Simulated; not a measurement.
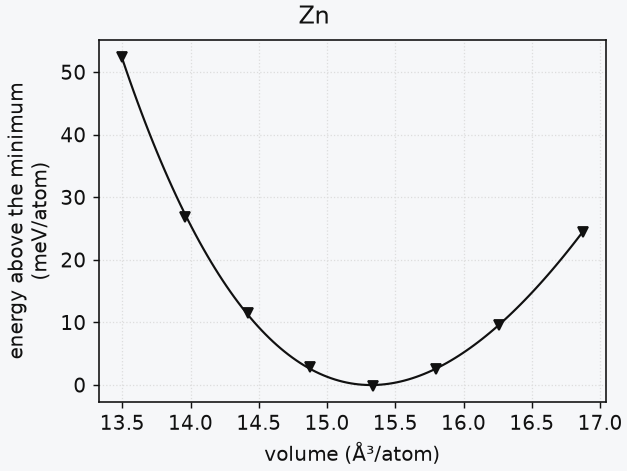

Plotted: energy above the minimum against volume for Zn, space group P6_3/mmc (No. 194).

The given structure:
```yaml
crystal:
  lattice:
    - [2.63332, 0.00000, 0.00000]
    - [-1.31666, 2.28052, 0.00000]
    - [0.00000, 0.00000, 5.10824]
  atoms:
    - { symbol: Zn, position: [0.33333, 0.66667, 0.25000] }
    - { symbol: Zn, position: [0.66667, 0.33333, 0.75000] }
```

Calculation: third-order Birch-Murnaghan fit to density functional energies at scaled volumes of the given relaxed cell, shape and atoms relaxed at each volume (as far as symmetry leaves them free); energies count from the fitted minimum; plane waves with PAW datasets, Γ-centred k mesh. Level: PBE, no spin polarisation.

- wave cutoff: 420 eV
- k mesh: 18×18×8
- occupations: Gaussian
- smearing width: 0.1 eV

From this curve and the settings, what does the calculation give for the pressure at the same points?

The pressure falls from 10.78 GPa at volume 13.498 Å³/atom to −4.51 GPa at 16.872 Å³/atom, and changes sign near 15.34 Å³/atom.

```tsv
volume (Å³/atom)	pressure (GPa)
13.498	10.78
13.958	7.04
14.418	3.96
14.878	2.01
15.338	-0.01
15.799	-1.75
16.259	-3.10
16.872	-4.51
```

Wall times with 2 atoms in the input, where recorded: PBE fixed-volume relaxation (7 runs), 17 to 23 s each; PBE cell relaxation, 26 s. They ran on one thread of Arm Neoverse V2. This isn't a like-for-like benchmark. The hosts were shared with other jobs. The program was a development build.
